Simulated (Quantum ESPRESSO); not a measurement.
**Electronic-structure run of Sn**

Sn (Fd-3m, 2 atoms in the cell), computed with Kohn-Sham DFT of a periodic cell, vdW-DF, PseudoDojo 0.4.1 SR PBE standard, no spin polarisation (Quantum ESPRESSO 7.5).

The structure derives from an entry of the Crystallography Open Database.

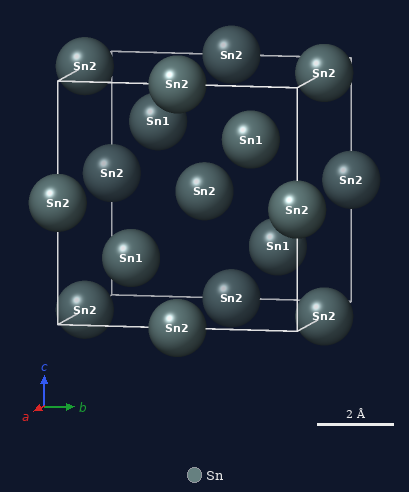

**Figure 1.** The structure as given in the input (spheres-only view of the cell 4 times as large as that of the calculation, set on its symmetry axes, seen slightly off an axis; atoms are numbered from 1 in the order of the input). An atom can appear more than once, as a periodic image.

## The input
```
&CONTROL
  calculation = 'scf'
  prefix = 'pwscf'
  outdir = './tmp'
  pseudo_dir = './pseudo'
  tprnfor = .true.
  tstress = .true.
  disk_io = 'low'
/
&SYSTEM
  ibrav = 0
  nat = 2
  ntyp = 1
  ecutwfc = 72
  nbnd = 21
  input_dft = 'vdw-df'
  occupations = 'smearing'
  smearing = 'fd'
  degauss = 0.00367493
/
&ELECTRONS
  conv_thr = 4d-10
  electron_maxstep = 120
  mixing_beta = 0.5
/
ATOMIC_SPECIES
Sn   118.7100 Sn.upf
CELL_PARAMETERS angstrom
   0.0000000000    3.2333428000    3.2333428000
   3.2333428000    0.0000000000    3.2333428000
   3.2333428000    3.2333428000    0.0000000000
ATOMIC_POSITIONS angstrom
Sn     4.8500142000    4.8500142000    4.8500142000
Sn     3.2333428000    3.2333428000    3.2333428000
K_POINTS automatic
7 7 7 0 0 0
```

## File bands.in
```
&CONTROL
  calculation = 'bands'
  prefix = 'pwscf'
  outdir = './tmp'
  pseudo_dir = './pseudo'
  disk_io = 'low'
  verbosity = 'high'
/
&SYSTEM
  ibrav = 0
  nat = 2
  ntyp = 1
  ecutwfc = 72
  nbnd = 21
  input_dft = 'vdw-df'
  occupations = 'smearing'
  smearing = 'fd'
  degauss = 0.00367493
/
&ELECTRONS
  conv_thr = 1d-08
  electron_maxstep = 120
  mixing_beta = 0.5
  diago_full_acc = .true.
/
ATOMIC_SPECIES
Sn   118.7100 Sn.upf
CELL_PARAMETERS angstrom
   0.0000000000    3.2333428000    3.2333428000
   3.2333428000    0.0000000000    3.2333428000
   3.2333428000    3.2333428000    0.0000000000
ATOMIC_POSITIONS angstrom
Sn     4.8500142000    4.8500142000    4.8500142000
Sn     3.2333428000    3.2333428000    3.2333428000
K_POINTS crystal
60
 0.0000000000  0.0000000000  0.0000000000 1
 0.0625000000  0.0000000000  0.0625000000 1
 0.1250000000  0.0000000000  0.1250000000 1
 0.1875000000  0.0000000000  0.1875000000 1
 0.2500000000  0.0000000000  0.2500000000 1
 0.3125000000  0.0000000000  0.3125000000 1
 0.3750000000  0.0000000000  0.3750000000 1
 0.4375000000  0.0000000000  0.4375000000 1
 0.5000000000  0.0000000000  0.5000000000 1
 0.5000000000  0.0625000000  0.5625000000 1
 0.5000000000  0.1250000000  0.6250000000 1
 0.5000000000  0.1875000000  0.6875000000 1
 0.5000000000  0.2500000000  0.7500000000 1
 0.4375000000  0.3125000000  0.7500000000 1
 0.3750000000  0.3750000000  0.7500000000 1
 0.3375000000  0.3375000000  0.6750000000 1
 0.3000000000  0.3000000000  0.6000000000 1
 0.2625000000  0.2625000000  0.5250000000 1
 0.2250000000  0.2250000000  0.4500000000 1
 0.1875000000  0.1875000000  0.3750000000 1
 0.1500000000  0.1500000000  0.3000000000 1
 0.1125000000  0.1125000000  0.2250000000 1
 0.0750000000  0.0750000000  0.1500000000 1
 0.0375000000  0.0375000000  0.0750000000 1
 0.0000000000  0.0000000000  0.0000000000 1
 0.0625000000  0.0625000000  0.0625000000 1
 0.1250000000  0.1250000000  0.1250000000 1
 0.1875000000  0.1875000000  0.1875000000 1
 0.2500000000  0.2500000000  0.2500000000 1
 0.3125000000  0.3125000000  0.3125000000 1
 0.3750000000  0.3750000000  0.3750000000 1
 0.4375000000  0.4375000000  0.4375000000 1
 0.5000000000  0.5000000000  0.5000000000 1
 0.5250000000  0.4500000000  0.5250000000 1
 0.5500000000  0.4000000000  0.5500000000 1
 0.5750000000  0.3500000000  0.5750000000 1
 0.6000000000  0.3000000000  0.6000000000 1
 0.6250000000  0.2500000000  0.6250000000 1
 0.5833333333  0.2500000000  0.6666666667 1
 0.5416666667  0.2500000000  0.7083333333 1
 0.5000000000  0.2500000000  0.7500000000 1
 0.5000000000  0.2857142857  0.7142857143 1
 0.5000000000  0.3214285714  0.6785714286 1
 0.5000000000  0.3571428571  0.6428571429 1
 0.5000000000  0.3928571429  0.6071428571 1
 0.5000000000  0.4285714286  0.5714285714 1
 0.5000000000  0.4642857143  0.5357142857 1
 0.5000000000  0.5000000000  0.5000000000 1
 0.4821428571  0.4821428571  0.5357142857 1
 0.4642857143  0.4642857143  0.5714285714 1
 0.4464285714  0.4464285714  0.6071428571 1
 0.4285714286  0.4285714286  0.6428571429 1
 0.4107142857  0.4107142857  0.6785714286 1
 0.3928571429  0.3928571429  0.7142857143 1
 0.3750000000  0.3750000000  0.7500000000 1
 0.6250000000  0.2500000000  0.6250000000 1
 0.5937500000  0.1875000000  0.5937500000 1
 0.5625000000  0.1250000000  0.5625000000 1
 0.5312500000  0.0625000000  0.5312500000 1
 0.5000000000  0.0000000000  0.5000000000 1
```

Run on 1 thread of AMD EPYC (Zen 3), 24 GiB of memory available, shared host.

Launched with:
```bash
OMP_NUM_THREADS=1 pw.x -in pw.in > pw.out
OMP_NUM_THREADS=1 pw.x -in bands.in > bands.out
```

## What the program printed
```
This program is part of the open-source Quantum ESPRESSO suite
     for quantum simulation of materials; please cite
         "P. Giannozzi et al., J. Phys.:Condens. Matter 21 395502 (2009);
         "P. Giannozzi et al., J. Phys.:Condens. Matter 29 465901 (2017);
         "P. Giannozzi et al., J. Chem. Phys. 152 154105 (2020);
          URL
     in publications or presentations arising from this work. More details at

     IMPORTANT: XC functional enforced from input :
     Exchange-correlation= VDW-DF
                           (   1   4   4   0   1   0   0)
     Any further DFT definition will be discarded
     Please, verify this is what you really want

     Message from routine setup:
     using ibrav=0 with symmetry is DISCOURAGED, use correct ibrav instead

     G-vector sticks info
     --------------------
     sticks:   dense  smooth     PW     G-vecs:    dense   smooth      PW
     Sum        1483    1483    433                37509    37509    5817

     Using Slab Decomposition

     bravais-lattice index     =            0
     lattice parameter (alat)  =       8.6410  a.u.
     unit-cell volume          =     456.2279 (a.u.)^3
     number of atoms/cell      =            2
     number of atomic types    =            1
     number of electrons       =        28.00
     number of Kohn-Sham states=           21
     kinetic-energy cutoff     =      72.0000  Ry
     charge density cutoff     =     288.0000  Ry
     scf convergence threshold =      4.0E-10
     mixing beta               =       0.5000
     number of iterations used =            8  plain     mixing
     Exchange-correlation= VDW-DF
                           (   1   4   4   0   1   0   0)

     celldm(1)=   8.641032  celldm(2)=   0.000000  celldm(3)=   0.000000
     celldm(4)=   0.000000  celldm(5)=   0.000000  celldm(6)=   0.000000

     crystal axes: (cart. coord. in units of alat)
               a(1) = (   0.000000   0.707107   0.707107 )
               a(2) = (   0.707107   0.000000   0.707107 )
               a(3) = (   0.707107   0.707107   0.000000 )

     reciprocal axes: (cart. coord. in units 2 pi/alat)
               b(1) = ( -0.707107  0.707107  0.707107 )
               b(2) = (  0.707107 -0.707107  0.707107 )
               b(3) = (  0.707107  0.707107 -0.707107 )

     PseudoPot. # 1 for Sn read from file:
     Sn.upf
     Pseudo is Norm-conserving + core correction, Zval = 14.0
     Generated using ONCVPSP code by D. R. Hamann
     Using radial grid of 1628 points,  6 beta functions with:
                l(1) =   0
                l(2) =   0
                l(3) =   1
                l(4) =   1
                l(5) =   2
                l(6) =   2

     atomic species   valence    mass     pseudopotential
     Sn               14.00   118.71000     Sn( 1.00)

     48 Sym. Ops., with inversion, found (24 have fractional translation)

   Cartesian axes

     site n.     atom                  positions (alat units)
         1        Sn     tau(   1) = (   1.0606602   1.0606602   1.0606602  )
         2        Sn     tau(   2) = (   0.7071068   0.7071068   0.7071068  )

     number of k points=    20  Fermi-Dirac smearing, width (Ry)=  0.0037
                       cart. coord. in units 2pi/alat
        k(    1) = (   0.0000000   0.0000000   0.0000000), wk =   0.0058309
        k(    2) = (   0.1010153   0.1010153  -0.1010153), wk =   0.0466472
        k(    3) = (   0.2020305   0.2020305  -0.2020305), wk =   0.0466472
        k(    4) = (   0.3030458   0.3030458  -0.3030458), wk =   0.0466472
        k(    5) = (   0.2020305  -0.0000000   0.0000000), wk =   0.0349854
        k(    6) = (   0.3030458   0.1010153  -0.1010153), wk =   0.1399417
        k(    7) = (   0.4040610   0.2020305  -0.2020305), wk =   0.1399417
        k(    8) = (  -0.2020305  -0.4040610   0.4040610), wk =   0.1399417
        k(    9) = (  -0.1010153  -0.3030458   0.3030458), wk =   0.1399417
        k(   10) = (  -0.0000000  -0.2020305   0.2020305), wk =   0.0699708
        k(   11) = (   0.4040610  -0.0000000   0.0000000), wk =   0.0349854
        k(   12) = (   0.5050763   0.1010153  -0.1010153), wk =   0.1399417
        k(   13) = (  -0.1010153  -0.5050763   0.5050763), wk =   0.1399417
        k(   14) = (   0.0000000  -0.4040610   0.4040610), wk =   0.0699708
        k(   15) = (   0.6060915  -0.0000000   0.0000000), wk =   0.0349854
        k(   16) = (  -0.0000000  -0.6060915   0.6060915), wk =   0.0699708
        k(   17) = (   0.4040610   0.2020305   0.0000000), wk =   0.1399417
        k(   18) = (  -0.2020305  -0.4040610   0.6060915), wk =   0.2798834
        k(   19) = (  -0.1010153  -0.5050763   0.7071068), wk =   0.1399417
        k(   20) = (  -0.0000000  -0.4040610   0.6060915), wk =   0.1399417

     Dense  grid:    37509 G-vectors     FFT dimensions: (  48,  48,  48)

     Initial potential from superposition of free atoms

     starting charge      27.9969, renormalised to      28.0000

     %%%%%%%%%%%%%%%%%%%%%%%%%%%%%%%%%%%%%%%%%%%%%%%%%%%%%%%%%%%%%%%%%%%%%%%%
     %                                                                      %
     % You are using vdW-DF, which was implemented by the Thonhauser group. %
     % Please cite the following two papers that made this development      %
     % possible and the two reviews that describe the various versions:     %
     %                                                                      %
     %   T. Thonhauser et al., PRL 115, 136402 (2015).                      %
     %   T. Thonhauser et al., PRB 76, 125112 (2007).                       %
     %   K. Berland et al., Rep. Prog. Phys. 78, 066501 (2015).             %
     %   D.C. Langreth et al., J. Phys.: Condens. Matter 21, 084203 (2009). %
     %                                                                      %
     % If you are calculating stress with vdW-DF, please also cite:         %
     %                                                                      %
     %   R. Sabatini et al., J. Phys.: Condens. Matter 24, 424209 (2012).   %
     %                                                                      %
     %%%%%%%%%%%%%%%%%%%%%%%%%%%%%%%%%%%%%%%%%%%%%%%%%%%%%%%%%%%%%%%%%%%%%%%%

     %%%%%%%%%%%%%%%%%%%%%%%%%%%%%%%%%%%%%%%%%%%%%%%%%%%%%%%%%%%%%%%%%%%%%%%%
     %                                                                      %
     %  vdW-DF NEWS:                                                        %
     %                                                                      %
     %  * vdW-DF3 is now available. DOI: 10.1021/acs.jctc.0c00471           %
     %    use with input_dft = 'vdW-DF3-opt1' or 'vdW-DF3-opt2'             %
     %                                                                      %
     %  * Unscreened and range-separated hybrid vdW-DF-cx functionals       %
     %    DOI: 10.1063/1.4986522 and 10.1088/1361-648X/ac2ad2               %
     %    use with input_dft = 'vdW-DF-cx0'    and 'vdW-DF-ahcx'            %
     %  * Unscreened and range-separated hybrid vdW-DF2-b86r functionals    %
     %    DOI: 10.1063/1.4986522 and DOI: 10.1103/PhysRevX.12.041003        %
     %    use with input_dft = 'vdW-DF2-br0' and 'vdW-DF2-ahbr'             %
     %                                                                      %
     %%%%%%%%%%%%%%%%%%%%%%%%%%%%%%%%%%%%%%%%%%%%%%%%%%%%%%%%%%%%%%%%%%%%%%%%

     Starting wfcs are   18 randomized atomic wfcs +    3 random wfcs

     Self-consistent Calculation

     iteration #  1     ecut=    72.00 Ry     beta= 0.50
     Davidson diagonalization with overlap
     ethr =  1.00E-02,  avg # of iterations =  5.8

     Threshold (ethr) on eigenvalues was too large:
     Diagonalizing with lowered threshold

     Davidson diagonalization with overlap
     ethr =  9.57E-05,  avg # of iterations =  3.4

     total energy              =    -316.39926361 Ry
     estimated scf accuracy    <       0.02728368 Ry

     iteration #  2     ecut=    72.00 Ry     beta= 0.50
     Davidson diagonalization with overlap
     ethr =  9.74E-05,  avg # of iterations =  1.0

     total energy              =    -316.39971942 Ry
     estimated scf accuracy    <       0.00538829 Ry

     iteration #  3     ecut=    72.00 Ry     beta= 0.50
     Davidson diagonalization with overlap
     ethr =  1.92E-05,  avg # of iterations =  2.5

     total energy              =    -316.40009373 Ry
     estimated scf accuracy    <       0.00009006 Ry

     iteration #  4     ecut=    72.00 Ry     beta= 0.50
     Davidson diagonalization with overlap
     ethr =  3.22E-07,  avg # of iterations =  4.7

     total energy              =    -316.40010690 Ry
     estimated scf accuracy    <       0.00000526 Ry

     iteration #  5     ecut=    72.00 Ry     beta= 0.50
     Davidson diagonalization with overlap
     ethr =  1.88E-08,  avg # of iterations =  2.0

     total energy              =    -316.40010777 Ry
     estimated scf accuracy    <       0.00000020 Ry

     iteration #  6     ecut=    72.00 Ry     beta= 0.50
     Davidson diagonalization with overlap
     ethr =  7.01E-10,  avg # of iterations =  2.6

     total energy              =    -316.40010783 Ry
     estimated scf accuracy    <       0.00000001 Ry

     iteration #  7     ecut=    72.00 Ry     beta= 0.50
     Davidson diagonalization with overlap
     ethr =  3.89E-11,  avg # of iterations =  2.2

     total energy              =    -316.40010784 Ry
     estimated scf accuracy    <          3.4E-09 Ry

     iteration #  8     ecut=    72.00 Ry     beta= 0.50
     Davidson diagonalization with overlap
     ethr =  1.23E-11,  avg # of iterations =  2.0

     End of self-consistent calculation

          k = 0.0000 0.0000 0.0000 (  4693 PWs)   bands (ev):

   -13.6238 -13.6238 -13.6238 -13.5641 -13.5641 -13.2491 -13.2491 -13.2491
   -13.2408 -13.2408  -2.4326   7.5681   8.3457   8.3457   8.3457  10.4271
    10.4271  10.4271  13.5872  16.3188  16.3188

          k = 0.1010 0.1010-0.1010 (  4729 PWs)   bands (ev):

   -13.6373 -13.6373 -13.6189 -13.5450 -13.5450 -13.2756 -13.2756 -13.2552
   -13.2177 -13.2177  -2.2352   5.7773   7.9906   7.9906   8.8443  10.8819
    10.8819  11.3687  14.4646  15.4101  15.4101

          k = 0.2020 0.2020-0.2020 (  4711 PWs)   bands (ev):

   -13.6531 -13.6531 -13.6075 -13.5178 -13.5178 -13.2993 -13.2993 -13.2694
   -13.2004 -13.2004  -1.6750   3.6949   7.4698   7.4698   8.5422  11.4320
    11.4320  13.3802  14.7402  15.4299  15.4299

          k = 0.3030 0.3030-0.3030 (  4699 PWs)   bands (ev):

   -13.6600 -13.6600 -13.5979 -13.5040 -13.5040 -13.3096 -13.3096 -13.2813
   -13.1928 -13.1928  -0.9630   2.1742   7.1679   7.1679   8.3035  11.5348
    11.5348  14.1963  15.9067  16.7126  16.7126

          k = 0.2020-0.0000 0.0000 (  4729 PWs)   bands (ev):

   -13.6350 -13.6350 -13.6326 -13.5477 -13.5239 -13.3136 -13.2564 -13.2331
   -13.2331 -13.2138  -2.1677   5.6737   7.4705   7.4705   9.8529  10.0255
    11.6322  11.6322  14.3582  14.7776  16.5545

          k = 0.3030 0.1010-0.1010 (  4715 PWs)   bands (ev):

   -13.6592 -13.6490 -13.6131 -13.5237 -13.4910 -13.3479 -13.2831 -13.2468
   -13.2108 -13.1936  -1.7195   4.1059   6.8019   6.9654   9.8405  10.4750
    12.3674  12.5022  14.6846  15.8607  16.4053

          k = 0.4041 0.2020-0.2020 (  4711 PWs)   bands (ev):

   -13.6767 -13.6609 -13.5849 -13.4986 -13.4769 -13.3562 -13.3102 -13.2797
   -13.1930 -13.1747  -1.0032   2.5003   6.1736   6.7556   9.5575  11.2142
    12.3964  13.2555  15.6972  16.7769  17.3200

          k =-0.2020-0.4041 0.4041 (  4696 PWs)   bands (ev):

   -13.6805 -13.6672 -13.5689 -13.4900 -13.4818 -13.3321 -13.3315 -13.3034
   -13.1832 -13.1714  -0.6461   1.9084   5.8567   6.8961   9.4340  11.4934
    12.0912  14.4981  15.8661  16.4048  16.4392

          k =-0.1010-0.3030 0.3030 (  4705 PWs)   bands (ev):

   -13.6694 -13.6662 -13.5809 -13.5119 -13.4849 -13.3344 -13.3067 -13.2896
   -13.1867 -13.1832  -1.2613   2.9944   5.9575   7.3417   9.5230  11.6747
    11.7419  13.3009  14.9305  15.7095  17.5349

          k =-0.0000-0.2020 0.2020 (  4727 PWs)   bands (ev):

   -13.6547 -13.6477 -13.6080 -13.5326 -13.5135 -13.3107 -13.2922 -13.2499
   -13.2163 -13.1951  -1.9129   4.6081   6.6528   7.8941   9.5176  11.0283
    11.2642  12.4110  14.6327  15.4966  15.5861

          k = 0.4041-0.0000 0.0000 (  4700 PWs)   bands (ev):

   -13.6576 -13.6576 -13.6211 -13.5020 -13.4454 -13.4043 -13.3004 -13.2266
   -13.1996 -13.1996  -1.3842   3.5272   6.4277   6.4277   9.1799  10.3247
    13.6204  13.6204  14.5648  17.1506  17.2662

          k = 0.5051 0.1010-0.1010 (  4707 PWs)   bands (ev):

   -13.6797 -13.6678 -13.5846 -13.4714 -13.4373 -13.4128 -13.3322 -13.2688
   -13.1838 -13.1709  -0.7218   2.3638   5.6883   6.1817   9.4419  10.5043
    13.4875  14.0670  16.7616  17.5563  17.9923

          k =-0.1010-0.5051 0.5051 (  4706 PWs)   bands (ev):

   -13.6970 -13.6743 -13.5468 -13.4438 -13.4327 -13.4131 -13.3643 -13.3091
   -13.1740 -13.1518  -0.1078   1.5364   4.9972   6.3078   9.5559  12.1837
    13.2531  13.6431  15.5913  16.6080  18.2725

          k = 0.0000-0.4041 0.4041 (  4710 PWs)   bands (ev):

   -13.6932 -13.6745 -13.5454 -13.4783 -13.4472 -13.3672 -13.3571 -13.3149
   -13.1734 -13.1576  -0.5642   2.1060   4.9709   6.7664   9.7794  12.7639
    12.8856  13.0827  15.1336  15.1794  18.5089

          k = 0.6061-0.0000 0.0000 (  4712 PWs)   bands (ev):

   -13.6738 -13.6738 -13.5745 -13.4976 -13.4365 -13.3646 -13.3574 -13.2787
   -13.1746 -13.1746  -0.1192   1.5546   5.8573   5.8573   9.0175   9.4608
    15.5557  15.5557  16.6874  18.4648  18.4944

          k =-0.0000-0.6061 0.6061 (  4712 PWs)   bands (ev):

   -13.6884 -13.6764 -13.5383 -13.5050 -13.4061 -13.3969 -13.3481 -13.3163
   -13.1708 -13.1591   0.5499   0.8321   5.2987   5.9042   9.2578  10.1846
    15.0644  15.2655  16.4021  17.4975  18.6874

          k = 0.4041 0.2020 0.0000 (  4708 PWs)   bands (ev):

   -13.6718 -13.6701 -13.5838 -13.5002 -13.4559 -13.3839 -13.3069 -13.2764
   -13.1833 -13.1802  -1.1674   3.0359   5.7185   6.7079  10.4751  10.5341
    12.2253  13.4018  15.3926  16.7930  17.4274

          k =-0.2020-0.4041 0.6061 (  4694 PWs)   bands (ev):

   -13.6911 -13.6765 -13.5474 -13.4733 -13.4411 -13.3931 -13.3414 -13.3127
   -13.1728 -13.1588  -0.4392   1.9087   5.2114   6.3132  10.4061  11.3270
    12.6926  13.8020  15.4329  16.8270  17.6581

          k =-0.1010-0.5051 0.7071 (  4697 PWs)   bands (ev):

   -13.6868 -13.6844 -13.5396 -13.4685 -13.4389 -13.3809 -13.3677 -13.3139
   -13.1638 -13.1616   0.0023   1.4624   5.3428   5.6700  10.2177  10.4569
    13.2624  14.8782  16.6605  17.3768  18.7196

          k =-0.0000-0.4041 0.6061 (  4707 PWs)   bands (ev):

   -13.6982 -13.6853 -13.5153 -13.4464 -13.4282 -13.3952 -13.3896 -13.3355
   -13.1623 -13.1497   0.2774   1.1785   4.9374   5.7393  10.5306  12.2224
    12.8970  12.9267  16.1127  17.1370  18.9474

     the Fermi energy is     8.2406 ev

!    total energy              =    -316.40010784 Ry
     estimated scf accuracy    <          5.7E-11 Ry
     smearing contrib. (-TS)   =      -0.00013145 Ry
     internal energy E=F+TS    =    -316.39997639 Ry

     The total energy is F=E-TS. E is the sum of the following terms:
     one-electron contribution =    -141.45505956 Ry
     hartree contribution      =      87.25043756 Ry
     xc contribution           =     -89.39837478 Ry
     ewald contribution        =    -172.79697961 Ry

     convergence has been achieved in   8 iterations

     Forces acting on atoms (cartesian axes, Ry/au):

     atom    1 type  1   force =     0.00000000    0.00000000    0.00000000
     atom    2 type  1   force =     0.00000000    0.00000000    0.00000000

     Total force =     0.000000     Total SCF correction =     0.000000

     Computing stress (Cartesian axis) and pressure

          total   stress  (Ry/bohr**3)                   (kbar)     P=       58.92
   0.00040051  -0.00000000  -0.00000000           58.92       -0.00       -0.00
  -0.00000000   0.00040051  -0.00000000           -0.00       58.92       -0.00
  -0.00000000  -0.00000000   0.00040051           -0.00       -0.00       58.92

=------------------------------------------------------------------------------=
   JOB DONE.
=------------------------------------------------------------------------------=
```

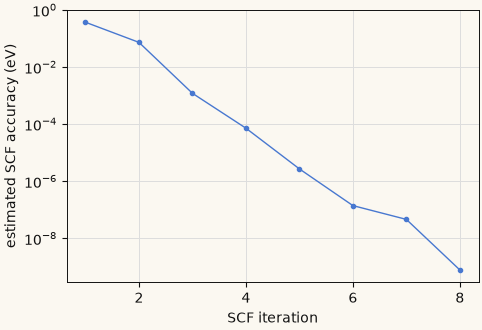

**Figure 2.** Convergence of the self-consistent field: estimated SCF accuracy against the iteration. The field takes 8 iterations in all.

## Key numbers

```csv
quantity,value
outcome,converged
space group (tolerance 0.01 Å),Fd-3m (227)
electrons treated,28
free energy,−4304.8428 eV
Fermi energy,8.241 eV
gap on the k-point mesh,none (metallic)
pressure,5.89 GPa
largest force (length of the vector),under 0.001 eV/Å
wall time,5.5 min
peak memory,0.16 GiB
```

## Remarks

Further notes kept with the run: potentials made for another functional. Points of doubt noted for this run: potentials made for another functional. The cell is under a pressure of 5.9 GPa at this level, so it is not at its volume of zero pressure.
